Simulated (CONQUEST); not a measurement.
# ZnSiAs2: 7 runs along one coordinate

System: ZnSiAs2 (I-42d, 16 atoms in the cell).
Method: Kohn-Sham DFT of a periodic cell, PBE, PseudoDojo NC PBE, no spin polarisation (CONQUEST 1.3).

The 7 runs differ only in the geometry, by an even scaling of the cell at fixed fractional positions. The structure derives from a Materials Project entry.

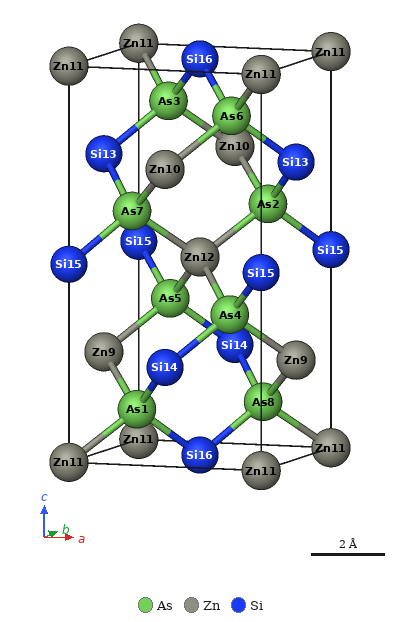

Figure 1. The structure of run 4 (ball-and-stick view of the cell of the calculation, seen slightly off an axis; atoms are numbered from 1 in the order of the input).

### Input of run 4
```
IO.Title ZnSiAs2
IO.Coordinates coords.dat
IO.FractionalAtomicCoords T
IO.Iprint 2
IO.Iprint_init 1
General.NumberOfSpecies 3
General.PseudopotentialType hamann
AtomMove.TypeOfRun static
AtomMove.FullStress T
Grid.PointsAlongX 60
Grid.PointsAlongY 60
Grid.PointsAlongZ 108
DM.SolutionMethod diagon
Diag.MPMesh T
Diag.GammaCentred T
Diag.MPMeshX 5
Diag.MPMeshY 5
Diag.MPMeshZ 3
Diag.kT 0.00183747
minE.SCTolerance 1e-6
SC.MaxIters 100
IO.AtomChargeOutput T
%block ChemicalSpeciesLabel
1 74.920 As
2 65.390 Zn
3 28.090 Si
%endblock
```

Command:
```bash
OMP_NUM_THREADS=1 Conquest
```

Lattice vectors (Å) and fractional positions of run 4:
```
   5.606963    0.000000    0.000000
   0.000000    5.606963    0.000000
   0.000000    0.000000   10.938680
As  0.262792  0.250000  0.125000
As  0.762792  0.750000  0.625000
As  0.250000  0.737208  0.875000
As  0.750000  0.237208  0.375000
As  0.250000  0.762792  0.375000
As  0.750000  0.262792  0.875000
As  0.237208  0.250000  0.625000
As  0.737208  0.750000  0.125000
Zn  0.000000  0.500000  0.250000
Zn  0.500000  0.000000  0.750000
Zn  0.000000  0.000000  0.000000
Zn  0.500000  0.500000  0.500000
Si  0.000000  0.500000  0.750000
Si  0.500000  0.000000  0.250000
Si  0.000000  0.000000  0.500000
Si  0.500000  0.500000  0.000000
```

Run 2 has the same physical settings and fractional positions; its lattice vectors (Å) are:
```
   5.531184    0.000000    0.000000
   0.000000    5.531184    0.000000
   0.000000    0.000000   10.790842
```

### Results, with one run withheld

| run | volume per atom (Å³) | free energy per atom, from the lowest run given (meV) | pressure (GPa) | gap on the mesh (eV) |
| --- | --- | --- | --- | --- |
| 1 | 20.204 | 58.82 | 9.30 | 1.05 |
| 2 | 20.633 | ? | ? | ? |
| 3 | 21.063 | 20.94 | 5.14 | 1.14 |
| 4 | 21.493 | 9.64 | 3.26 | 1.18 |
| 5 | 21.923 | 2.98 | 1.75 | 1.08 |
| 6 | 22.353 | 0.00 | 0.46 | 0.92 |
| 7 | 22.783 | 0.68 | −0.90 | 0.77 |

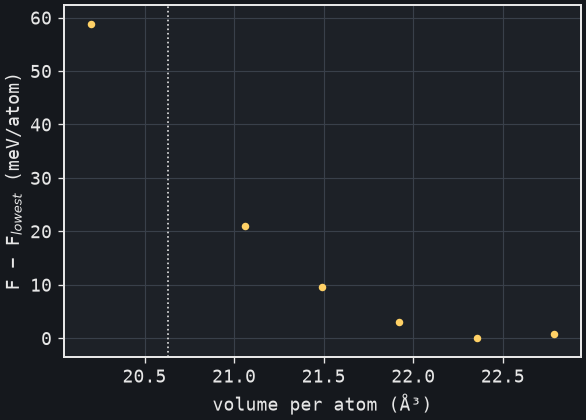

Figure 2. Free energy per atom of the runs given; the dotted line marks run 2.

What should run 2 give?

A cubic polynomial in V^(−2/3) (the Birch–Murnaghan form), fitted to the 6 runs given, misses them by at most 0.07 meV per atom. With x = V^(−2/3) − 0.12890 Å⁻², it reads F = 7.4681 + 4534.4 x + 6.8732e+05 x² + 2.9232e+06 x³ (meV per atom). At run 2 it gives 37.10 meV per atom, and the run itself gives 37.16. The slope of the fit gives a pressure −dF/dV of 7.03 GPa there, and the run prints 6.98 GPa. The fit has its minimum at 22.485 Å³ per atom, where V d²F/dV² gives 65.6 GPa. Cell shape and fractional positions are held, so this is the stiffness under even scaling; the relaxed bulk modulus wasn't computed. The gap on the mesh lies between 0.77 eV (run 7) and 1.18 eV (run 4); run 2 has 1.10 eV. These are gaps of this functional on this mesh, which can miss the band edges; they aren't the measured gap.

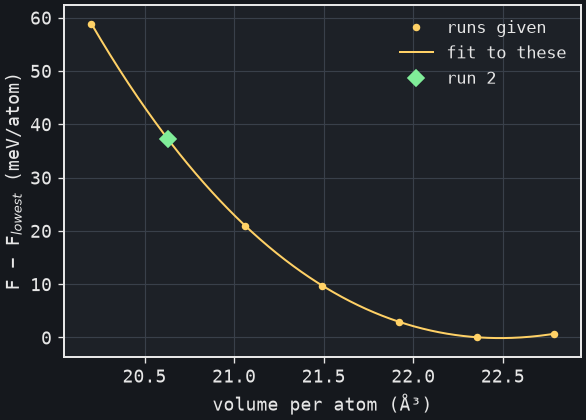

Figure 3. The fit and the withheld run.

### Some lines of the output (run 2)
```
[...]
      Using Fermi-Dirac smearing
          DFT Total Energy                 :     -1701.457135947829784 Ha
          Free Energy (E-TS)               :     -1701.561612331053766 Ha
          DFT Total Energy                 :     -1701.542641587760727 Ha
          DFT Total Energy                 :     -1701.551922125846431 Ha
          DFT Total Energy                 :     -1701.552906562189946 Ha
          DFT Total Energy                 :     -1701.553668241933792 Ha
          DFT Total Energy                 :     -1701.553669083984005 Ha
          DFT Total Energy                 :     -1701.553669193650876 Ha
      |* DFT total energy        =     -1701.553669193650876 Ha
    force: Average pressure:      6.98396303 GPa
```

Notes: With a small basis of atomic orbitals these values can differ much from converged plane-wave results.

Run times: 7 timed runs behind this (PBE equation of state) needed 2.2 to 2.4 min of wall time each (median 2.3 min), on one thread of AMD EPYC 9B14 (Zen 4). The hosts were shared with other jobs, which can slow a run.
